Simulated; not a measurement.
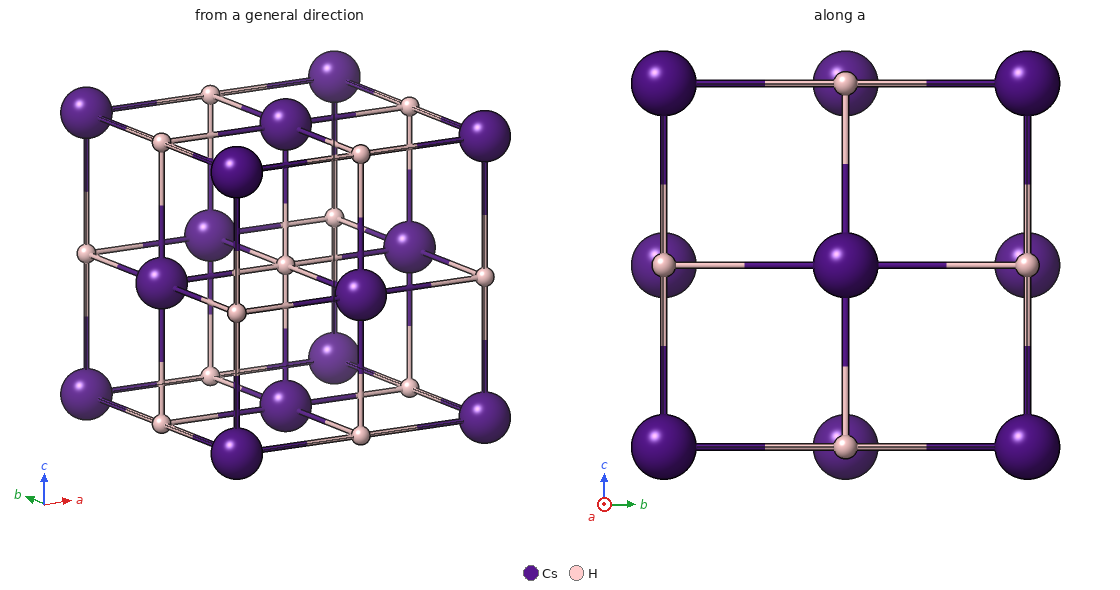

The image is a ball-and-stick drawing of a crystal, viewed from a general direction and along the a axis. One conventional unit cell is framed, with atoms on its boundary repeated.

Which compound is drawn?

CsH. The cell holds 4 Cs, 4 H, counting shared atoms by their share.

Give the crystal system and centring.

Face-centred cubic.

What is the name of this structure type?

Rock salt (NaCl type).

How is H coordinated?

Each H has six Cs in an octahedral arrangement.

Does the bonding give isolated units, chains, sheets or a framework?

The bonds build a three-dimensional framework.

It derives from a structure based on an entry of the Crystallography Open Database. The cell was then strained or its atoms displaced on purpose. The program was used for an electronic-structure calculation on it.

Timing: the LDA single point behind this (2 atoms in its input) took 1.4 s (wall time) on one thread of Arm Neoverse V1, with a peak memory of 0.28 GiB. The host was shared, so the time is rough. The program was a development build.
